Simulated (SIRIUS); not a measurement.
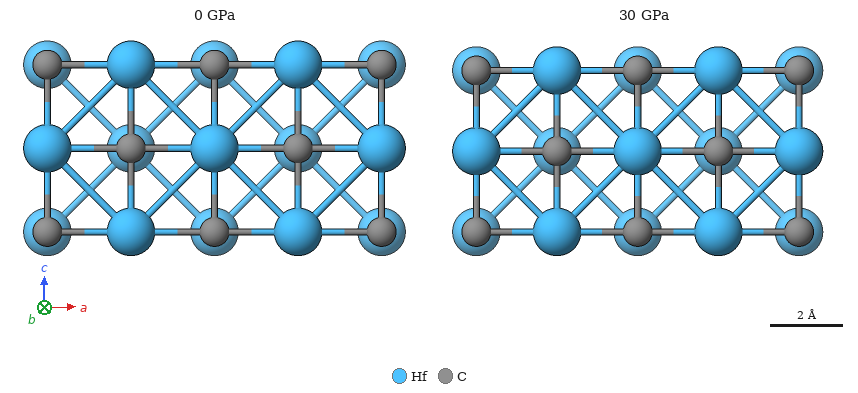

Crystalline HfC (set up in Fm-3m), relaxed (cell and atoms) at several target pressures. The picture shows the first and the last member. Style: ball-and-stick. Shown: the conventional cell (4 times the calculation's cell), repeated 2 × 1 × 1 with one cell outlined, along the b axis. Lengths and directions refer to the drawn axes.

Computed with SIRIUS 7.12.0: PBE, dojo-sr-pbe-0.4.1-standard. (plane-wave cutoff 1127 eV; k-point mesh 5 × 5 × 5; occupations fermi-dirac; smearing width 0.05 eV; optimiser BFGS; no spin polarisation)

```csv
pressure (GPa),volume (Å³/atom),a (Å)
0,12.623,4.657
5,?,?
10,12.127,4.595
20,11.715,4.542
30,11.355,4.495
```

Fill in the missing row.

Murnaghan's form V = V₀(1 + B′P/B₀)^(−1/B′), with V₀ = 12.623 Å³ from the row at zero pressure, fits the other rows with B₀ = 233 GPa and B′ = 3.63 (largest miss 0.003 Å³). At 5 GPa it gives 12.623 × (1 + 3.63 × 5/233)^(−1/3.63) = 12.365 Å³ per atom. The calculation gives 12.365 Å³/atom (a = 4.625 Å). The estimate is right to the digits shown. From the first member to the last: Hf–Hf 3.293 → 3.179 Å, C–Hf 2.328 → 2.248 Å.

The whole series:

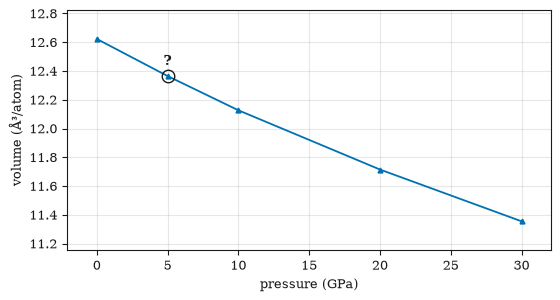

Whether another phase lies lower wasn't checked.

Run times: 5 timed runs behind this (PBE cell relaxation; inputs of 2 atoms) needed 51 to 65 s of wall time each (median 52 s), on one thread of Intel Xeon Platinum 8259CL (Skylake/Cascade Lake). The hosts were shared with other jobs.
